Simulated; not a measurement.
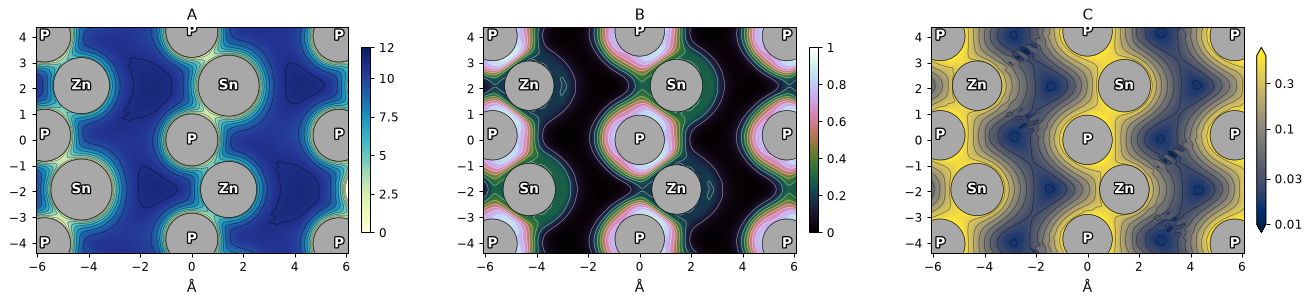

ZnSnP2: 3 fields on the (110) plane of the conventional cell, with unlabelled colour scales. Grey discs cover the atomic cores.

Space group I-42d; a cell that goes back to a database of computed crystals (as listed there, or changed since), not necessarily the ambient phase.

Method: DFT PBE, scalar-relativistic, plane waves, PAW.

Which field does each panel show? The fields are: electron localisation function, electrostatic potential energy of an electron and valence pseudo-density.

Answer. Panel A: electrostatic potential energy of an electron (low next to the atoms, rising into the space between them). Panel B: electron localisation function. Panel C: valence pseudo-density. From the grid: Zn–P (2.40 Å): the density is about 0.47 e/Å³ at the midpoint; the ELF peaks at about 0.90 in the valence shell of P, 0.7 Å from its nucleus, and is about 0.65 at the midpoint. Sn–P (2.55 Å): ρ is about 0.49 e/Å³ halfway; the ELF peaks at about 0.85 in the valence shell of P, 0.9 Å from its nucleus, and is about 0.65 at the midpoint.

Time and hardware: a run of the PBE cell relaxation behind this (8 atoms in its input) took 77 s (wall time) on 4 threads of Arm Neoverse V1, with a peak memory of 0.77 GiB. Command: `dft run input.yaml --threads 4 --pin off --max-ram 8192MiB --backend cpu --events-out ev --progress --plain --runs-dir out`. The host was shared, and the program was a development build.
